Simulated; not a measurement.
Input

```
crystal:
  lattice:
    - [3.591, 0.0, 0.0]
    - [-1.7955, 3.109897225, 0.0]
    - [0.0, 0.0, 31.9155374534]
  atoms:
    - { symbol: S, position: [0.0, 0.0, 0.4523103193] }
    - { symbol: Sn, position: [0.3333333333, 0.6666666667, 0.5000147132] }
    - { symbol: S, position: [0.6666666667, 0.3333333333, 0.5477183946] }
  periodic: [true, true, false]
basis:
  ecutwfc: 420
kpoints:
  mp_grid: { grid: [9, 9, 1] }
hamiltonian:
  xc: pbe
  dispersion: d3bj
scf:
  occupations: { method: gaussian, width: 0.02 }
output:
  forces: true
  stress: true
  eigenvalues: true
  write_density: true
  write_potential: true
  elf: true
  volumetric_format: npy
```

Launched as:

```sh
dft run input.yaml --threads 1 --pin off --max-ram 3072MiB --backend cpu --events-out ev --progress --plain --runs-dir out
```

These are results of DFT PBE+D3(BJ), scalar-relativistic, plane waves, PAW, not measurements.

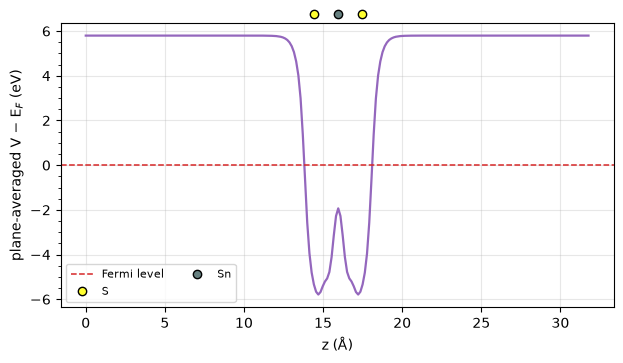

SnS2 (slab). Plane average of the electrostatic potential (local pseudopotential plus Hartree) felt by an electron across the slab. Circles mark the heights of the atoms.

Core electrons are frozen (PAW), and the valence fields are smoothed inside the atomic spheres.

How far above the Fermi level of the calculation is the vacuum level?

Answer. 5.8 eV. The slab has a gap, so the Fermi level lies inside it and this isn't a work function in the metallic sense.

How thick is the slab, and how wide the vacuum?

Answer. The outermost nuclei are 3.0 Å apart, in 3 atomic planes; the empty part of the cell is 28.9 Å wide.

Cost: the PBE+D3(BJ) single point behind this (3 atoms in its input) took 5.7 s of wall time on one thread of Intel Xeon Platinum 8488C (Sapphire Rapids), with a peak memory of 0.61 GiB. The host was shared with other jobs. The program was a development build.
